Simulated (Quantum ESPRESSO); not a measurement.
# SiNi3 (Pm-3m) in Quantum ESPRESSO: Hubbard U by linear response with PBEsol+U

Aim: the Hubbard U by linear response of SiNi3 with PBEsol+U.

Everything below comes from runs of Quantum ESPRESSO 7.5. Logs are shortened: lines on timing, memory, paths and dates and some standing lists are left out, and cuts for length are marked.

## Step 1: The structure

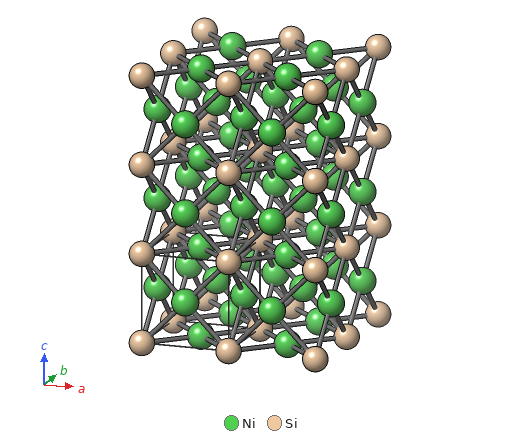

The structure, seen slightly off an axis (nickel green, silicon light orange).

## Step 2: Hubbard U by linear response, PBEsol+U, collinear spin, ferromagnetic start

pw.in reads:

```
&CONTROL
  calculation = 'scf'
  prefix = 'pwscf'
  outdir = './tmp'
  pseudo_dir = './pseudo'
  tprnfor = .true.
  tstress = .true.
  disk_io = 'low'
/
&SYSTEM
  ibrav = 0
  nat = 4
  ntyp = 2
  ecutwfc = 45
  ecutrho = 360
  nbnd = 42
  occupations = 'smearing'
  smearing = 'gaussian'
  degauss = 0.01469973
  nspin = 2
  starting_magnetization(1) = 0.0556
  starting_magnetization(2) = 0
/
&ELECTRONS
  conv_thr = 8d-10
  electron_maxstep = 120
  mixing_beta = 0.3
/
ATOMIC_SPECIES
Ni    58.6934 ni_pbesol_v1.4.uspp.F.UPF
Si    28.0850 si_pbesol_v1.uspp.F.UPF
CELL_PARAMETERS angstrom
   3.5420000000    0.0000000000    0.0000000000
   0.0000000000    3.5420000000    0.0000000000
   0.0000000000    0.0000000000    3.5420000000
ATOMIC_POSITIONS crystal
Ni     0.5000000000    0.5000000000    0.0000000000
Ni     0.5000000000    0.0000000000    0.5000000000
Ni     0.0000000000    0.5000000000    0.5000000000
Si     0.0000000000    0.0000000000    0.0000000000
K_POINTS automatic
6 6 6 0 0 0
HUBBARD {atomic}
U Ni-3d 0.0001
```

scf2.in reads:

```
&CONTROL
  calculation = 'scf'
  prefix = 'pwscf'
  outdir = './tmp'
  pseudo_dir = './pseudo'
  tprnfor = .true.
  tstress = .true.
  disk_io = 'low'
/
&SYSTEM
  ibrav = 0
  nat = 4
  ntyp = 2
  ecutwfc = 45
  ecutrho = 360
  nbnd = 42
  occupations = 'smearing'
  smearing = 'gaussian'
  degauss = 0.01469973
  nspin = 2
  starting_magnetization(1) = 0.0556
  starting_magnetization(2) = 0
/
&ELECTRONS
  conv_thr = 1d-13
  electron_maxstep = 120
  mixing_beta = 0.3
  startingpot = 'file'
  startingwfc = 'file'
/
ATOMIC_SPECIES
Ni    58.6934 ni_pbesol_v1.4.uspp.F.UPF
Si    28.0850 si_pbesol_v1.uspp.F.UPF
CELL_PARAMETERS angstrom
   3.5420000000    0.0000000000    0.0000000000
   0.0000000000    3.5420000000    0.0000000000
   0.0000000000    0.0000000000    3.5420000000
ATOMIC_POSITIONS crystal
Ni     0.5000000000    0.5000000000    0.0000000000
Ni     0.5000000000    0.0000000000    0.5000000000
Ni     0.0000000000    0.5000000000    0.5000000000
Si     0.0000000000    0.0000000000    0.0000000000
K_POINTS automatic
6 6 6 0 0 0
HUBBARD {atomic}
U Ni-3d 0.0001
```

hp.in reads:

```
&INPUTHP
  prefix = 'pwscf'
  outdir = './tmp'
  nq1 = 1
  nq2 = 1
  nq3 = 1
  conv_thr_chi = 1d-06
  niter_max = 80
  iverbosity = 1
  alpha_mix(1) = 0.15
/
```

Potentials or basis: GBRV 1.5 PBEsol.

On the command line:

```console
> OMP_NUM_THREADS=1 pw.x -in pw.in > pw.out
> OMP_NUM_THREADS=1 pw.x -in scf2.in > scf2.out
> OMP_NUM_THREADS=1 hp.x -in hp.in > hp.out
```

pw.out:

```text
This program is part of the open-source Quantum ESPRESSO suite
     for quantum simulation of materials; please cite
[... 9 lines left out ...]
     --------------------
     sticks:   dense  smooth     PW     G-vecs:    dense   smooth      PW
     Sum        1281     641    197                34505    12197    2109

     Using Slab Decomposition

     bravais-lattice index     =            0
     lattice parameter (alat)  =       6.6934  a.u.
     unit-cell volume          =     299.8764 (a.u.)^3
     number of atoms/cell      =            4
     number of atomic types    =            2
     number of electrons       =        58.00
     number of Kohn-Sham states=           42
     kinetic-energy cutoff     =      45.0000  Ry
     charge density cutoff     =     360.0000  Ry
     scf convergence threshold =      8.0E-10
     mixing beta               =       0.3000
     number of iterations used =            8  plain     mixing
     Exchange-correlation= SLA  PW   PSX  PSC
                           (   1   4  10   8   0   0   0)
     Hubbard projectors: atomic
     Hubbard parameters of DFT+U (Dudarev formulation) in eV:
     U(Ni-3d) =  0.0001

     Internal variables: lda_plus_u =T, lda_plus_u_kind = 0

     Internal variables: orbital_resolved =F, hub_pot_fix =F, apply_U = F

     celldm(1)=   6.693410  celldm(2)=   0.000000  celldm(3)=   0.000000
     celldm(4)=   0.000000  celldm(5)=   0.000000  celldm(6)=   0.000000

     crystal axes: (cart. coord. in units of alat)
               a(1) = (   1.000000   0.000000   0.000000 )
               a(2) = (   0.000000   1.000000   0.000000 )
               a(3) = (   0.000000   0.000000   1.000000 )

     reciprocal axes: (cart. coord. in units 2 pi/alat)
               b(1) = (  1.000000  0.000000  0.000000 )
               b(2) = (  0.000000  1.000000  0.000000 )
               b(3) = (  0.000000  0.000000  1.000000 )

     PseudoPot. # 1 for Ni read from file:
     ni_pbesol_v1.4.uspp.F.UPF
     Pseudo is Ultrasoft + core correction, Zval = 18.0
     Generated by new atomic code, or converted to UPF format
     Using radial grid of  865 points,  6 beta functions with:
                l(1) =   0
                l(2) =   0
                l(3) =   1
                l(4) =   1
                l(5) =   2
                l(6) =   2
     Q(r) pseudized with 10 coefficients,  rinner =    0.980   0.980   0.980
                                                       0.980   0.980

     PseudoPot. # 2 for Si read from file:
     si_pbesol_v1.uspp.F.UPF
     Pseudo is Ultrasoft + core correction, Zval =  4.0
     Generated by new atomic code, or converted to UPF format
     Using radial grid of  899 points,  6 beta functions with:
                l(1) =   0
                l(2) =   0
                l(3) =   1
                l(4) =   1
                l(5) =   2
                l(6) =   2
     Q(r) pseudized with  8 coefficients,  rinner =    0.900   0.900   0.900
                                                       0.900   0.900

[... 463 lines left out ...]
       0.000 -0.000 -1.000 -0.000 -0.000
     occupation matrix ns (before diag.):
       0.933 -0.000 -0.000  0.000  0.000
      -0.000  0.867 -0.000  0.000  0.000
[... 72 lines left out ...]
     eigenvectors (columns):
      -0.000  0.000 -0.000  0.866  0.500
      -0.268  0.963 -0.000 -0.000 -0.000
      -0.000  0.000  1.000  0.000 -0.000
       0.000 -0.000 -0.000  0.500 -0.866
       0.963  0.268  0.000  0.000  0.000
     occupation matrix ns (before diag.):
       0.908 -0.000 -0.000 -0.014  0.000
      -0.000  0.867 -0.000  0.000  0.000
      -0.000 -0.000  0.892  0.000  0.000
      -0.014  0.000  0.000  0.925 -0.000
       0.000  0.000  0.000 -0.000  0.867

     Number of occupied Hubbard levels =   26.7517

 ------ SPIN UP ------------

          k = 0.0000 0.0000 0.0000 (  1551 PWs)   bands (ev):

   -86.3788 -86.3472 -86.3472 -46.9941 -46.9941 -46.9941 -46.9445 -46.9445
   -46.9445 -46.7920 -46.7920 -46.7920   4.7169  11.7144  12.5457  12.5457
    13.0508  13.0508  13.0508  14.9826  14.9826  14.9826  15.5811  15.5811
    15.5811  15.8748  15.8748  16.1954  16.4990  16.4990  16.4990  20.9791
    22.6146  22.6146  26.7010  26.7010  26.7010  30.1574  30.1574  30.1574
    30.2011  30.2011
[... 156 lines left out ...]
   -86.3576 -86.3576 -86.3576 -47.0168 -47.0085 -47.0085 -46.9303 -46.9038
   -46.9038 -46.8959 -46.7724 -46.7620   8.4003  11.5165  11.5165  12.3994
    12.7504  13.3318  13.3318  14.3498  14.3498  14.4523  14.7587  15.2572
    15.2572  15.3138  15.3761  15.6648  16.1472  16.4553  16.4553  18.1226
    20.7526  20.7526  21.4822  29.0735  32.1822  32.2856  32.2856  34.7503
    34.7506  34.7506

          k =-0.5000-0.5000-0.5000 (  1568 PWs)   bands (ev):

   -86.3576 -86.3576 -86.3576 -47.0168 -47.0168 -47.0168 -46.9409 -46.8958
   -46.8958 -46.8958 -46.7620 -46.7620   8.4725  12.2953  12.2953  12.2953
    12.8239  12.8239  12.8239  14.3429  14.3429  14.3429  15.0810  15.0810
    15.0810  15.2829  15.2829  16.0275  16.2743  16.2743  16.2743  17.5732
    20.3048  20.3048  20.3048  32.7457  32.7457  32.9626  32.9626  32.9626
    37.3460  37.3461

 ------ SPIN DOWN ----------

          k = 0.0000 0.0000 0.0000 (  1551 PWs)   bands (ev):

   -86.3788 -86.3472 -86.3472 -46.9941 -46.9941 -46.9941 -46.9445 -46.9445
   -46.9445 -46.7920 -46.7920 -46.7920   4.7170  11.7144  12.5457  12.5457
    13.0508  13.0508  13.0508  14.9826  14.9826  14.9826  15.5811  15.5811
    15.5811  15.8748  15.8748  16.1954  16.4990  16.4990  16.4990  20.9792
    22.6146  22.6146  26.7010  26.7010  26.7010  30.1575  30.1575  30.1575
    30.2011  30.2011
[... 156 lines left out ...]
   -86.3576 -86.3576 -86.3576 -47.0169 -47.0086 -47.0086 -46.9303 -46.9038
   -46.9038 -46.8959 -46.7724 -46.7620   8.4003  11.5165  11.5165  12.3994
    12.7505  13.3318  13.3318  14.3498  14.3498  14.4523  14.7587  15.2572
    15.2572  15.3138  15.3761  15.6648  16.1472  16.4553  16.4553  18.1226
    20.7526  20.7526  21.4822  29.0735  32.1822  32.2856  32.2856  34.7503
    34.7507  34.7507

          k =-0.5000-0.5000-0.5000 (  1568 PWs)   bands (ev):

   -86.3576 -86.3576 -86.3576 -47.0168 -47.0168 -47.0168 -46.9409 -46.8958
   -46.8958 -46.8958 -46.7620 -46.7620   8.4725  12.2953  12.2953  12.2953
    12.8239  12.8239  12.8239  14.3429  14.3429  14.3429  15.0810  15.0810
    15.0810  15.2829  15.2829  16.0275  16.2743  16.2743  16.2743  17.5732
    20.3048  20.3048  20.3048  32.7457  32.7457  32.9626  32.9626  32.9626
    37.3461  37.3462

     the Fermi energy is    16.5181 ev

!    total energy              =   -1038.96657782 Ry
     estimated scf accuracy    <          4.3E-11 Ry
     smearing contrib. (-TS)   =      -0.00264851 Ry
     internal energy E=F+TS    =   -1038.96392932 Ry

     The total energy is F=E-TS. E is the sum of the following terms:
     one-electron contribution =    -677.30293386 Ry
     hartree contribution      =     373.95027299 Ry
     xc contribution           =    -110.02266122 Ry
     ewald contribution        =    -625.58861781 Ry
     Hubbard energy            =       0.00001058 Ry

     total magnetization       =    -0.00 Bohr mag/cell
     absolute magnetization    =     0.00 Bohr mag/cell

     convergence has been achieved in  18 iterations

     Forces acting on atoms (cartesian axes, Ry/au):

     atom    1 type  1   force =     0.00000000    0.00000000    0.00000000
     atom    2 type  1   force =     0.00000000    0.00000000    0.00000000
     atom    3 type  1   force =     0.00000000    0.00000000    0.00000000
     atom    4 type  2   force =     0.00000000    0.00000000    0.00000000

     Total force =     0.000000     Total SCF correction =     0.000000

     Computing stress (Cartesian axis) and pressure

          total   stress  (Ry/bohr**3)                   (kbar)     P=     -140.99
  -0.00095845   0.00000000   0.00000000         -140.99        0.00        0.00
   0.00000000  -0.00095845   0.00000000            0.00     -140.99        0.00
   0.00000000   0.00000000  -0.00095845            0.00        0.00     -140.99

=------------------------------------------------------------------------------=
   JOB DONE.
=------------------------------------------------------------------------------=
```

It took 9.9 min on 1 thread of Arm Neoverse V1, shared host; peak memory 0.21 GiB.

What came out:

```
Free energy                                           : -14135.8604 eV
Pressure                                              : -14.1 GPa
Band gap on the k mesh                                : none (metal or under the smearing width)
Net moment                                            : 0.00 μB per cell
Absolute moment                                       : 0.00 μB per cell
Valence electrons inside the program's atomic spheres : Ni 16.80; Si 2.09
Hubbard U from linear response                        : 9.34, 9.34, 9.34 eV
```

Levels at points of the mesh, in eV from the Fermi level:
Spin up:
```tsv
k point	band 26	band 27	band 28	band 29	band 30	band 31	band 32	band 33
(0.00, 0.00, 0.00)	-0.64	-0.64	-0.32	-0.02	-0.02	-0.02	4.46	6.10
(0.00, 0.00, -0.50)	-1.30	-1.15	-0.58	-0.02	3.44	3.44	4.83	5.08
(0.00, -0.50, -0.50)	-1.43	-1.11	-1.02	-0.97	0.58	0.58	5.38	6.08
(-0.50, -0.50, -0.50)	-1.24	-1.24	-0.49	-0.24	-0.24	-0.24	1.06	3.79
```
Spin down:
```csv
k point,band 27,band 28,band 29,band 30,band 31,band 32
"(0.00, 0.00, 0.00)",-0.64,-0.32,-0.02,-0.02,-0.02,4.46
"(0.00, 0.00, -0.50)",-1.15,-0.58,-0.02,3.44,3.44,4.83
"(0.00, -0.50, -0.50)",-1.11,-1.02,-0.97,0.58,0.58,5.38
"(-0.50, -0.50, -0.50)",-1.24,-0.49,-0.24,-0.24,-0.24,1.06
```

Eigenvalues of the final occupation matrices:
```
   site  spin  trace               eigenvalues
Ni 1 3d     1   4.46  0.87 0.87 0.89 0.90 0.93
Ni 1 3d     2   4.46  0.87 0.87 0.89 0.90 0.93
Ni 2 3d     1   4.46  0.87 0.87 0.89 0.90 0.93
Ni 2 3d     2   4.46  0.87 0.87 0.89 0.90 0.93
Ni 3 3d     1   4.46  0.87 0.87 0.89 0.90 0.93
Ni 3 3d     2   4.46  0.87 0.87 0.89 0.90 0.93
```

Hubbard U from linear response:
| site | manifold | U (eV) |
| --- | --- | --- |
| 1 | Ni-3d | 9.34 |
| 2 | Ni-3d | 9.34 |
| 3 | Ni-3d | 9.34 |
On the first site the bare response is -0.461 and the screened one -0.083 eV⁻¹.

Caveat: the k mesh is coarse; the computed U isn't converged in cell size. The state reached can hang on the start; a lower one may exist.
